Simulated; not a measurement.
The calculation's input:

```
crystal:
  lattice:
    - [3.1598870963, 0.0, 0.0]
    - [0.0, 5.473084997, 0.0]
    - [0.0, 0.0, 16.939849142]
  atoms:
    - { symbol: W, position: [-0.0185133197, 0.3333333333, -0.0043093654] }
    - { symbol: W, position: [0.5185133197, 0.8333333333, 0.0043093654] }
    - { symbol: S, position: [0.4828145273, 0.1576979409, 0.9051184131] }
    - { symbol: S, position: [0.0171854727, 0.6756353925, 0.9088114301] }
    - { symbol: S, position: [0.4828145273, 0.1756353925, 0.0911885699] }
    - { symbol: S, position: [0.0171854727, 0.6576979409, 0.0948815869] }
basis:
  ecutwfc: 420
kpoints:
  mp_grid: { grid: [8, 6, 2] }
hamiltonian:
  xc: pbe
  pseudopotentials: { kind: paw, paw: { folder: soft_1 } }
  dispersion: d3bj
scf:
  occupations: { method: gaussian, width: 0.05 }
output:
  forces: true
  stress: true
  eigenvalues: true
  write_density: true
  write_potential: true
  elf: true
  volumetric_format: npy
```

Launched as:

```sh
dft run input.yaml --threads 2 --pin off --max-ram 4096MiB --backend cpu --events-out ev --progress --plain --runs-dir out
```

Below, planes, directions and counts refer to the conventional cell (a = 3.16 Å, b = 5.47 Å, c = 16.94 Å, α = 90.00°, β = 90.00°, γ = 90.00°).

Space group P2₁; a point of a scan over the structure, not its minimum; a cell that goes back to a database of computed crystals (as listed there, or changed since), not necessarily the ambient phase; not relaxed (largest force 1.2 eV/Å); PAW files of the earlier set (soft_1).

Theory: DFT PBE+D3(BJ), scalar-relativistic, plane waves, PAW.

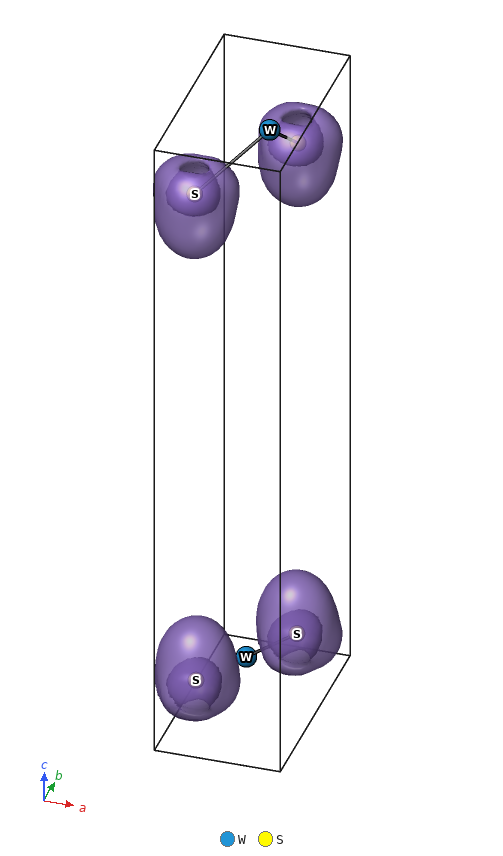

WS$_{2}$. Isosurface of the electron localisation function at 0.75 (purple), seen at an oblique angle. Only the valence region is drawn (cores and ρ < 0.01 e/Å³ removed). Sticks mark near contacts.

> What do the ELF domains correspond to?

The surface consists of four regions wrapped around S (the valence shell of each), counted in one cell of 6 atoms. Regions shared between cells count once.

Values along some short contacts:
W–S (2.39 Å): the ELF peaks at about 0.85 in the valence shell of S, 0.8 Å from its nucleus, and is about 0.50 at the midpoint. W–S (2.45 Å): the ELF peaks at about 0.85 in the valence shell of S, 0.8 Å from its nucleus, and is about 0.50 at the midpoint.

Cost: the PBE+D3(BJ) single point behind this (6 atoms in its input) took 41 s of wall time on 2 threads of Arm Neoverse N1, with a peak memory of 0.61 GiB. The host was shared, and the program was a development build.
